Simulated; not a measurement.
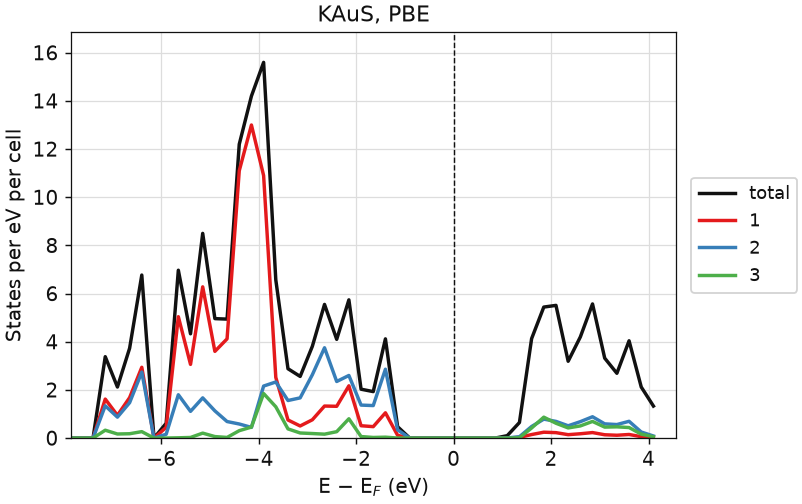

Density of states. Energies are counted from the Fermi level. The partial curves are projected on Löwdin-orthogonalised atomic shells; they sum to less than the total at higher energies, where shells without a projector contribute.

Structure: KAuS, space group Cmcm, 6 atoms in the cell.

Method: DFT with PBE, PAW plane waves, no spin polarisation, 5×5×4 k mesh, Fermi-Dirac smearing of 0.1 eV.

Question: Assign each number in the legend. The candidates: Au 5d, Au 6s, S 3p.

Answer: 1 is Au 5d; 2 is S 3p; 3 is Au 6s.

Question: Metal or insulator, going by the density of states?

Answer: There is a gap; over the k points computed it is 2.02 eV.

The atoms aren't at rest in this cell (largest force 0.5 eV/Å), so the relaxed material can differ. Spin-orbit coupling is left out, which matters for Au.

The run behind this (6 atoms in its input) needed 67 s of wall time on one thread (processor not recorded). The program was a development build.
